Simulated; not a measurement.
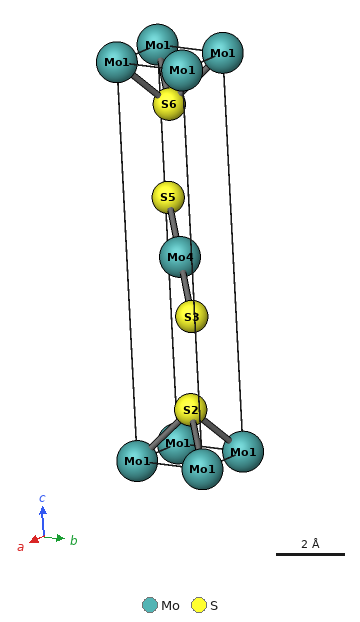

Fig. 1: The structure (ball-and-stick view of the reduced cell, seen slightly off an axis; atoms are numbered from 1 in the order of the input). Near neighbours in the crystal (not all of them lie inside the picture): Mo has 6 S at 2.39 Å; S has 3 Mo at 2.39 Å.

## What a change does: single-point calculation on MoS$_{2}$

System: MoS$_{2}$ (R-3m, 6 atoms in the cell).
Method of run 1: DFT PBEsol, scalar-relativistic, plane waves, PAW, spin-polarised.

The structure derives from an entry of the Crystallography Open Database. Text and figures count atoms from 1; the logs count them from 0 in places.

### Input file, run 1
```yaml
crystal:
  lattice:
    - [1.58550029, -0.91538902, 12.2299965]
    - [-1.58550029, -0.91538902, 12.2299965]
    - [0.0, -3.66155608, 12.2299965]
  atoms:
    - { symbol: Mo, position: [0.0, 0.0, 0.0], spin: 2.0 }
    - { symbol: S, position: [0.75, 0.75, 0.625] }
    - { symbol: S, position: [0.25, 0.25, 0.875] }
    - { symbol: Mo, position: [0.0, 0.0, 0.5], spin: 2.0 }
    - { symbol: S, position: [0.75, 0.75, 0.125] }
    - { symbol: S, position: [0.25, 0.25, 0.375] }
basis:
  ecutwfc: 420
  ecutrho_ratio: 4
kpoints:
  mp_grid: { grid: [7, 7, 7] }
hamiltonian:
  xc: pbesol
scf:
  occupations: { method: gaussian, width: 0.05 }
  lower_state_search: "off"
  max_iter: 150
output:
  forces: true
  stress: true
  eigenvalues: true
  populations: true
  hubbard: { sites: [{ site: 0, l: d }, { site: 3, l: d }] }
magnetization:
  spin_polarized: true
```

Command:
```bash
dft run input.yaml --threads 4 --pin off --max-ram 6144MiB --backend cpu --events-out ev --progress --plain --runs-dir out
```

Hardware: 4 threads of Arm Neoverse V1, 24 GiB of memory available, shared host.

### Output, shortened to warnings, some set-up lines, iterations and results (run 1)
```
WARN: the starting moments were not kept: the SCF closed with an absolute magnetisation of 1.9e-5 μB, where they sum to 4 μB in size (2 sites). That is at most 0.1 of that sum. Measured as dr2_m measures the in/out step, that magnetisation stands 2.7e-11 eV from none, at or under the dr2_threshold of 1.0e-7 eV: it is no larger than a step whose dr2_m would equal this threshold. The system may …
Basis set: ecut = 420 eV, 2093 PW (Γ), FFT grids on a1−a3, a2−a3, a1+a2−a3, exchange–correlation on 48×48×180 points (8 copies of the dense FFT grid, shifted against one another)
Symmetry: 24 space group operations
k-points: 44 of 343
Initial density: superposition of atomic densities (chi_scale 0.1, normalization cell)
[...]
SCF iter   1: F=—  HF=-13340.686150 eV  |F-HF|=—  |Δ(HF+E_count)|=         —  Δρ=8.99e-2 (↑8.99e-2 ↓3.76e-2)  dr2=1.34e1  dr2_m=2.69e0  M=0.501 μB ∫|m|=0.944 μB  β_m=0.30  …
SCF iter   2: F=—  HF=-13338.831134 eV  |F-HF|=—  |Δ(HF+E_count)|=    1.86e0  Δρ=5.53e-2 (↑5.53e-2 ↓3.05e-2)  dr2=2.91e0  dr2_m=1.40e0  M=0.367 μB ∫|m|=0.845 μB  β_m=0.30  …
SCF iter   3: F=—  HF=-13338.441499 eV  |F-HF|=—  |Δ(HF+E_count)|=   3.90e-1  Δρ=3.03e-2 (↑2.61e-2 ↓3.03e-2)  dr2=6.46e-1  dr2_m=6.94e-1  M=0.357 μB ∫|m|=0.802 μB  β_m=0.30  …
SCF iter   4: F=—  HF=-13338.562094 eV  |F-HF|=—  |Δ(HF+E_count)|=   1.21e-1  Δρ=2.79e-2 (↑2.79e-2 ↓1.43e-2)  dr2=6.10e-1  dr2_m=3.98e-1  M=0.348 μB ∫|m|=0.605 μB  β_m=0.30  …
SCF iter   5: F=—  HF=-13338.524704 eV  |F-HF|=—  |Δ(HF+E_count)|=   3.74e-2  Δρ=1.65e-2 (↑1.28e-2 ↓1.65e-2)  dr2=8.17e-2  dr2_m=2.06e-1  M=0.341 μB ∫|m|=0.547 μB  β_m=0.30  …
[... 6 lines ...]
SCF iter  12: F=—  HF=-13338.611723 eV  |F-HF|=—  |Δ(HF+E_count)|=   9.47e-6  Δρ=3.44e-5 (↑3.39e-5 ↓3.44e-5)  dr2=8.26e-7  dr2_m=1.08e-6  M=0.004 μB ∫|m|=0.004 μB  β_m=0.97  …
SCF iter  13: F=—  HF=-13338.611725 eV  |F-HF|=—  |Δ(HF+E_count)|=   2.02e-6  Δρ=8.07e-6 (↑8.07e-6 ↓4.12e-6)  dr2=1.70e-7  dr2_m=2.65e-8  M=0.000 μB ∫|m|=0.000 μB  β_m=0.99  …
SCF iter  14: F=-13338.611725 eV  HF=-13338.611725 eV  |F-HF|=8.15e-9  |Δ(HF+E_count)|=   1.73e-8  Δρ=1.47e-6 (↑1.47e-6 ↓1.09e-6)  dr2=1.53e-8  dr2_m=6.91e-10  M=-0.000 μB …
SCF iter  15: F=-13338.611725 eV  HF=-13338.611725 eV  |F-HF|=1.42e-9  |Δ(HF+E_count)|=   1.52e-9  Δρ=4.79e-7 (↑4.17e-7 ↓4.79e-7)  dr2=2.72e-9  dr2_m=5.11e-11  M=-0.000 μB …
SCF 1 converged in 15 iterations: F = -13338.611725 eV  dr2 = 2.72e-9
SCF converged after 15 iterations
Magnetization: -0.0000 μB (26.0000 up, 26.0000 down)
Absolute magnetization: 0.0000 μB (∫|ρ↑−ρ↓|, with the PAW one-centre terms)
Spin contamination: 0.0000 ħ² per cell (⟨S²⟩ above its minimum at these occupations)
Per-site moments (μB) at R_I (Å): [(-2.739867626861782e-6, 0.9838642517170559), (-1.914057671883966e-6, 0.9838642517170559), (-1.914057671906415e-6, 0.9838642517170562), (-2.739867626826368e-6, 0.9838642517170562), (-1.9140576718948042e-6, 0.9838642517170564), (-1.9140576719012294e-6, …
Free energy (F): -13338.611725 eV
Harris-Foulkes:  -13338.611725 eV  (|F-HF|=1.42e-9)
Internal energy: -13338.605493 eV  (E = F + TS)
E sigma→0 (E₀):  -13338.608609 eV
Entropy (-TS):   -0.006232 eV (-1.039 meV/atom)
Fermi energy:    11.217487 eV
--- Per-component energies (eV) ---
  E_band       = -314.034202
  E_kinetic    = 1314.850905
  E_local      = -3959.095680  (includes V_loc(G=0)·N_el)
  E_nonlocal   = 403.593173
  E_hartree    = 1522.926068
  E_xc         = -751.579604
  E_vxc        = -809.452135  (∫ρ·V_xc dr)
  E_paw        = -8624.086702  (= ΣΔE_a)
  E_vpaw       = -309.779394  (= ΣTr[D̂ρ^β])
  E_aug_tail   = 0.000071  (compensation charges beyond the density's cutoff)
  E_ewald      = -3245.880119
  E_core_change = 0.666396  (= ΣΔE_core)
  E_smearing   = -0.006232  (= −TS)
  E_closure    = -0.000000  (closes the sum)
  Σ components = -13338.611725   (vs F -13338.611725, Δ=0.00e0)
--- Forces (eV/Å), atoms counted from 1 ---
  atom   1  Mo     0.00000000    -0.00000000    -0.00000000
  atom   2  S      0.00000000     0.00000000     0.76706572
  atom   3  S     -0.00000000    -0.00000000    -0.76706572
  atom   4  Mo    -0.00000000     0.00000000    -0.00000000
  atom   5  S      0.00000000     0.00000000     0.76706572
  atom   6  S     -0.00000000    -0.00000000    -0.76706572
  max |Σ_I F_I| component: 1.11e-15 eV/Å
--- Stress (GPa, compression-positive) ---
        1.548609       0.000000       0.000000
        0.000000       1.548609      -0.000000
        0.000000      -0.000000       6.262560
  P = ⅓ Tr σ = 3.1199 GPa (31.199 kbar)
--- Löwdin populations: 6 sites ---
  site symbol       q [e]    m [muB]
     0     Mo     13.6803    -0.0000
     1      S      6.0568    -0.0000
     2      S      6.0568    -0.0000
     3     Mo     13.6803    -0.0000
     4      S      6.0568    -0.0000
     5      S      6.0568    -0.0000
  spilling = 0.007928 (of n_electrons = 52.000000)
--- Occupation matrices: 2 shells (Löwdin-built; ε = 2.00e-2, provisional) ---
  Mo0 d_4D: site group D3d (-3m)
  Mo0 d_4D up     Tr n = 2.6024  λ = 0.477 0.477 0.538 0.555 0.555  [2× x2-y2 0.34 Eg(1.00) | 3× z2 0.33 Eg(0.67)]
[...]
```

For run 2 the input was changed thus:
```diff
-    - { symbol: Mo, position: [0.0, 0.0, 0.0], spin: 2.0 }
+    - { symbol: Mo, position: [0.0, 0.0, 0.0], spin: 2.2 }
-    - { symbol: Mo, position: [0.0, 0.0, 0.5], spin: 2.0 }
+    - { symbol: Mo, position: [0.0, 0.0, 0.5], spin: 2.2 }
+  initial_magnetization: 4.4
+  spin_locking: { lock_magnetization: hard }
```

How does run 2 compare with run 1?

The total moment is fixed by the input in run 2, so the state need not be the lowest. With the same functional and potentials, run 2 lies 403.3 meV per atom higher. The net moment of the cell goes from 0.00 to 4.40 μB. The pressure goes from 3.12 to 10.26 GPa. The largest force goes from 0.767 to 1.041 eV/Å. The SCF takes 10 iterations against 15.

### Output, shortened to warnings, some set-up lines, iterations and results (run 2)
```
Warning: output.stress: scf.convergence.dr2_threshold = 1e-7 eV (the SCF's general default) is looser than the 6e-10 eV advised for a printed stress (1e-10 eV for each atom of the cell: 6). What an SCF threshold leaves in a stress goes as its square root, and in the free energy as the threshold itself, and one threshold admits the most on a small cell: of the crystals measured, under no hybrid …
Basis set: ecut = 420 eV, 2093 PW (Γ), FFT grids on a1−a3, a2−a3, a1+a2−a3, exchange–correlation on 48×48×180 points (8 copies of the dense FFT grid, shifted against one another)
Symmetry: 24 space group operations
k-points: 44 of 343
Initial density: superposition of atomic densities (chi_scale 0.1, normalization cell)
[...]
SCF iter   1: F=—  HF=-13338.322254 eV  |F-HF|=—  |Δ(HF+E_count)|=         —  Δρ=7.14e-2 (↑7.14e-2 ↓3.37e-2)  dr2=1.09e1  dr2_m=1.41e0  M=4.400 μB ∫|m|=4.402 μB  β_m=0.30  …
SCF iter   2: F=—  HF=-13336.644211 eV  |F-HF|=—  |Δ(HF+E_count)|=    1.68e0  Δρ=4.30e-2 (↑4.30e-2 ↓2.47e-2)  dr2=2.82e0  dr2_m=6.86e-1  M=4.400 μB ∫|m|=4.402 μB  β_m=0.49  …
SCF iter   3: F=—  HF=-13336.226383 eV  |F-HF|=—  |Δ(HF+E_count)|=   4.18e-1  Δρ=1.35e-2 (↑7.51e-3 ↓1.35e-2)  dr2=5.04e-1  dr2_m=7.15e-2  M=4.400 μB ∫|m|=4.403 μB  β_m=0.75  …
SCF iter   4: F=—  HF=-13336.247232 eV  |F-HF|=—  |Δ(HF+E_count)|=   2.08e-2  Δρ=7.66e-3 (↑7.66e-3 ↓5.73e-3)  dr2=3.10e-1  dr2_m=3.09e-3  M=4.400 μB ∫|m|=4.403 μB  β_m=0.84  …
SCF iter   5: F=—  HF=-13336.193350 eV  |F-HF|=—  |Δ(HF+E_count)|=   5.39e-2  Δρ=1.68e-3 (↑1.68e-3 ↓9.03e-4)  dr2=1.08e-2  dr2_m=4.40e-4  M=4.400 μB ∫|m|=4.403 μB  β_m=0.92  …
SCF iter   6: F=—  HF=-13336.192448 eV  |F-HF|=—  |Δ(HF+E_count)|=   9.02e-4  Δρ=6.85e-4 (↑4.13e-4 ↓6.85e-4)  dr2=4.96e-3  dr2_m=4.66e-5  M=4.400 μB ∫|m|=4.403 μB  β_m=0.96  …
SCF iter   7: F=—  HF=-13336.192133 eV  |F-HF|=—  |Δ(HF+E_count)|=   3.15e-4  Δρ=1.77e-4 (↑1.77e-4 ↓1.16e-4)  dr2=2.90e-4  dr2_m=3.11e-6  M=4.400 μB ∫|m|=4.403 μB  β_m=0.93  …
SCF iter   8: F=—  HF=-13336.192119 eV  |F-HF|=—  |Δ(HF+E_count)|=   1.45e-5  Δρ=4.58e-5 (↑3.03e-5 ↓4.58e-5)  dr2=4.93e-6  dr2_m=9.99e-7  M=4.400 μB ∫|m|=4.403 μB  β_m=0.97  …
SCF iter   9: F=—  HF=-13336.192119 eV  |F-HF|=—  |Δ(HF+E_count)|=   4.84e-7  Δρ=9.53e-6 (↑9.53e-6 ↓5.78e-6)  dr2=1.49e-7  dr2_m=3.03e-8  M=4.400 μB ∫|m|=4.403 μB  β_m=0.98  …
SCF iter  10: F=-13336.192119 eV  HF=-13336.192119 eV  |F-HF|=1.01e-9  |Δ(HF+E_count)|=   8.58e-8  Δρ=1.31e-6 (↑1.20e-6 ↓1.31e-6)  dr2=7.82e-9  dr2_m=1.80e-10  M=4.400 μB …
SCF 1 converged in 10 iterations: F = -13336.192119 eV  dr2 = 7.82e-9
SCF converged after 10 iterations
Stability checked in part: among states of this total moment the steps that led to this state did not find it unstable. No probe was made; neither looks for a lower state of another moment (fixed_total_moment; see scf.lower_state_search)
Magnetization: 4.4000 μB (28.2000 up, 23.8000 down)
Absolute magnetization: 4.4023 μB (∫|ρ↑−ρ↓|, with the PAW one-centre terms)
Spin contamination: 0.0064 ħ² per cell (⟨S²⟩ above its minimum at these occupations)
Per-site moments (μB) at R_I (Å): [(1.013863156232812, 0.9838642517170559), (0.2649320405140929, 0.9838642517170559), (0.2649320405140932, 0.9838642517170562), (1.0138631562328124, 0.9838642517170562), (0.2649320405140933, 0.9838642517170564), (0.2649320405140932, 0.9838642517170559)]
Free energy (F): -13336.192119 eV
Harris-Foulkes:  -13336.192119 eV  (|F-HF|=1.01e-9)
Internal energy: -13336.182141 eV  (E = F + TS)
E sigma→0 (E₀):  -13336.187130 eV
Entropy (-TS):   -0.009978 eV (-1.663 meV/atom)
Fermi energy:    10.707752 (↑ 11.730653, ↓ 9.684851) eV
--- Per-component energies (eV) ---
  E_band       = -307.942570
  E_kinetic    = 1320.737775
  E_local      = -3967.001556  (includes V_loc(G=0)·N_el)
  E_nonlocal   = 406.092151
  E_hartree    = 1527.090965
  E_xc         = -752.599606
  E_vxc        = -810.755083  (∫ρ·V_xc dr)
  E_paw        = -8625.288219  (= ΣΔE_a)
  E_vpaw       = -311.199913  (= ΣTr[D̂ρ^β])
  E_aug_tail   = 0.000072  (compensation charges beyond the density's cutoff)
  E_ewald      = -3245.880119
  E_core_change = 0.666396  (= ΣΔE_core)
  E_smearing   = -0.009978  (= −TS)
  E_closure    = 0.000000  (closes the sum)
  Σ components = -13336.192119   (vs F -13336.192119, Δ=0.00e0)
--- Forces (eV/Å), atoms counted from 1 ---
  atom   1  Mo     0.00000000     0.00000000    -0.00000000
  atom   2  S     -0.00000000     0.00000000     1.04051794
  atom   3  S      0.00000000    -0.00000000    -1.04051794
  atom   4  Mo     0.00000000    -0.00000000    -0.00000000
  atom   5  S     -0.00000000     0.00000000     1.04051794
  atom   6  S      0.00000000    -0.00000000    -1.04051794
  max |Σ_I F_I| component: 8.88e-16 eV/Å
--- Stress (GPa, compression-positive) ---
       10.757516      -0.000000       0.000000
        0.000000      10.757516      -0.000000
        0.000000      -0.000000       9.272678
  P = ⅓ Tr σ = 10.2626 GPa (102.626 kbar)
--- Löwdin populations: 6 sites ---
  site symbol       q [e]    m [muB]
     0     Mo     13.6331     1.3977
     1      S      6.0832     0.3847
     2      S      6.0832     0.3847
     3     Mo     13.6331     1.3977
     4      S      6.0832     0.3847
     5      S      6.0832     0.3847
  spilling = 0.007710 (of n_electrons = 52.000000)
[...]
```

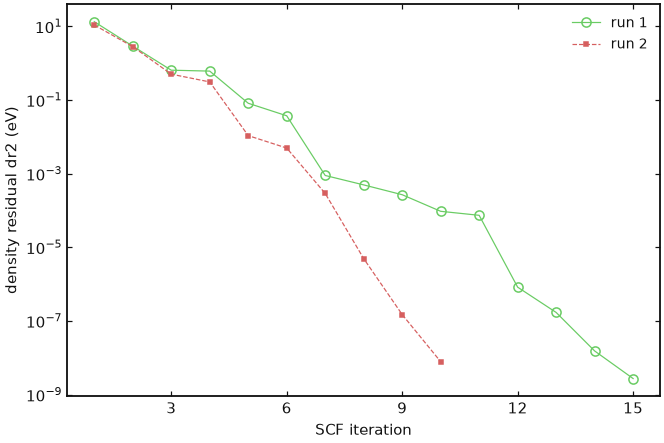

Fig. 2: Convergence of the two runs: density residual dr2 against the SCF iteration. Run 1 takes 15 iterations in all, and run 2 takes 10.

### The two runs side by side

| quantity | run 1 | run 2 |
| --- | --- | --- |
| outcome | converged | converged |
| free energy per atom (eV) | −2223.1020 | −2222.6987 |
| energy per atom, smearing taken to zero (eV) | −2223.1014 | −2222.6979 |
| gap on the mesh (eV) | 0.00 | 0.00 |
| net moment of the cell (μB) | 0.00 | 4.40 |
| absolute moment of the cell (μB) | 0.00 | 4.40 |
| pressure (GPa) | 3.12 | 10.26 |
| largest force (eV/Å) | 0.767 | 1.041 |
| SCF iterations | 15 | 10 |
| irreducible k-points | 44 | 44 |
| plane waves at Γ | 2093 | 2093 |
| wall time (shared host) | 10 s | 7.3 s |

For run 1: Warnings: starting moments were lost or changed. For run 2: Warnings: the SCF threshold is looser than advised for the printed stress. The cell is under a pressure of 10.3 GPa at this level, so it is not at its volume of zero pressure.
